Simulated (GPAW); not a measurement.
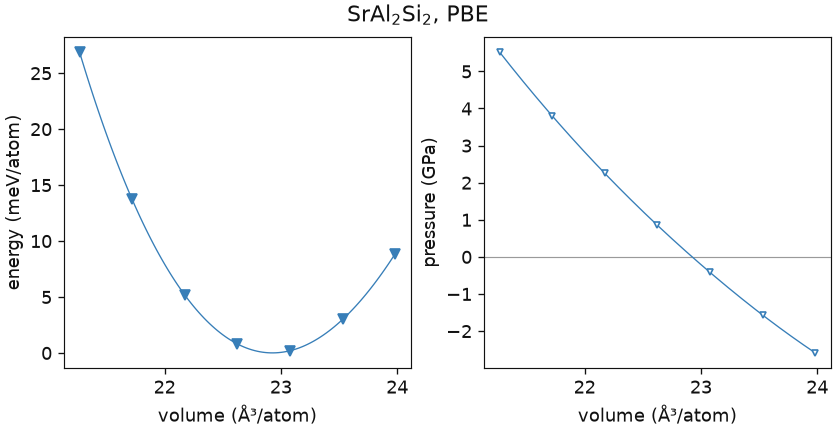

The plot gives the computed energy and pressure against volume for SrAl₂Si₂, space group P-3m1 (No. 164).

Cell as given: a = 4.190 Å, b = 4.190 Å, c = 7.439 Å, α = 90.00°, β = 90.00°, γ = 120.00°; 5 atoms.

Computed with GPAW 26.7.0: PAW DFT in plane waves, on a grid or in atomic orbitals, no spin polarisation; energies at scaled volumes of the given cell, shape and fractions fixed, counted from the fit's minimum, third-order Birch-Murnaghan fit. Level: PBE.

```
         setting                                                value
          k mesh                                                5×5×3
     occupations                                          Fermi–Dirac
  smearing width                                              0.05 eV
      potentials  PAW data sets made by gpaw setup for the functional
     wave cutoff                                               600 eV
program settings                                             basis pw
```

Q: What equilibrium volume and bulk modulus follow from the curve?

A: A third-order Birch–Murnaghan fit gives V0 = 22.93 Å³/atom, B0 = 63.1 GPa and B′ = 4.1.

Q: What does the pressure do across the range?

A: It falls from 5.52 GPa at volume 21.27 Å³/atom to −2.59 GPa at 23.98 Å³/atom, and changes sign near 22.93 Å³/atom.

Note: coarse k mesh; shape and atomic fractions are frozen while scaling, which makes layered, chain and framework solids too stiff.

Run time: the PBE equation of state behind this (5 atoms in its input) took 2.6 min on one thread of Arm Neoverse V1. The host was shared with other jobs, which can slow a run.
